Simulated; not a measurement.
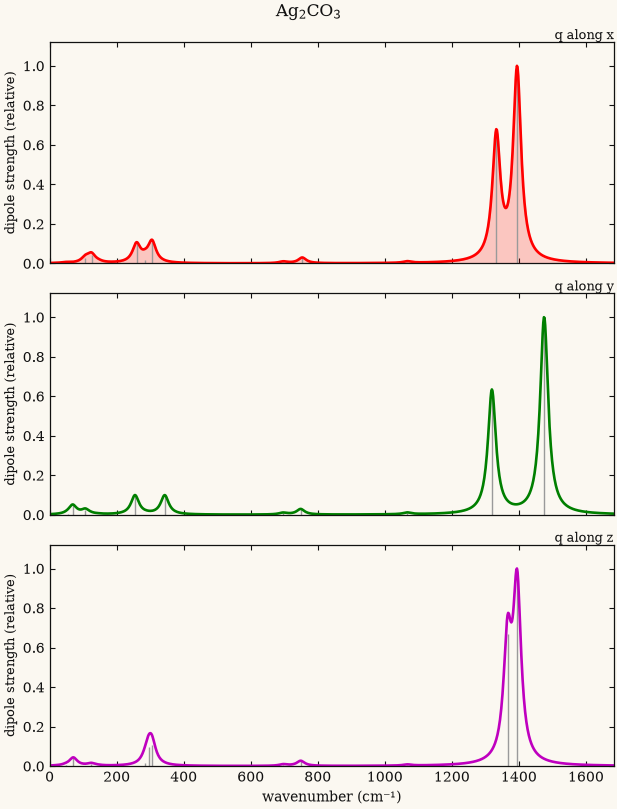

Plotted: polar optical modes, transverse and longitudinal, for each direction of approach to the zone centre for Ag₂CO₃, space group P2_1/m (No. 11). Lines are broadened by Lorentzians of 29 cm⁻¹ full width; each panel is scaled to its strongest line.

Starting cell:
```cif
data_structure
_symmetry_space_group_name_H-M 'P 1'
_symmetry_Int_Tables_number 1
_cell_length_a 3.1401
_cell_length_b 9.5843
_cell_length_c 4.9479
_cell_angle_alpha 90.000
_cell_angle_beta 95.706
_cell_angle_gamma 90.000
_cell_volume 148.18
loop_
_atom_site_label
_atom_site_type_symbol
_atom_site_fract_x
_atom_site_fract_y
_atom_site_fract_z
_atom_site_occupancy
Ag1 Ag 0.24518 0.93070 0.19893 1
Ag2 Ag 0.75482 0.43070 0.80107 1
Ag3 Ag 0.75482 0.06930 0.80107 1
Ag4 Ag 0.24518 0.56930 0.19893 1
C1 C 0.18277 0.25000 0.28410 1
C2 C 0.81723 0.75000 0.71590 1
O1 O 0.01484 0.75000 0.96008 1
O2 O 0.98516 0.25000 0.03992 1
O3 O 0.27898 0.36618 0.40535 1
O4 O 0.72102 0.86618 0.59465 1
O5 O 0.72102 0.63382 0.59465 1
O6 O 0.27898 0.13382 0.40535 1
```

Calculation: optical phonons of an insulator on the approach to the zone centre along x, y and z with the field of polar modes, imaginary frequencies are negative; plane waves with PAW datasets. Level: PBEsol, no spin polarisation.

| setting | value |
| --- | --- |
| wave cutoff | 420 eV |
| k mesh | 12×4×8 |
| occupations | fixed |
| pressure | 0 GPa |

Question: Where do the polar lines stronger than 2 % of the strongest lie for each direction?

Answer: Along x the polar lines lie at 106.7, 125.0, 259.2, 305.4, 753.7, 1332.7, 1394.6 cm⁻¹; along y the polar lines lie at 68.7, 106.7, 254.7, 343.4, 748.9, 1319.5, 1475.3 cm⁻¹; along z the polar lines lie at 70.6, 295.2, 305.4, 749.1, 1366.2, 1394.6 cm⁻¹.

Note: a crossing between the sampled k points may be missed.

Time and hardware: the PBEsol phonon run behind this needed 24 min of wall time on 4 threads of Arm Neoverse V1, with a peak memory of 7.3 GiB. Launch command: `dft run input.yaml --threads 4 --pin off --max-ram 12288MiB --backend cpu --events-out ev --progress --plain --runs-dir out`. The host was shared with other jobs. The program was a development build.
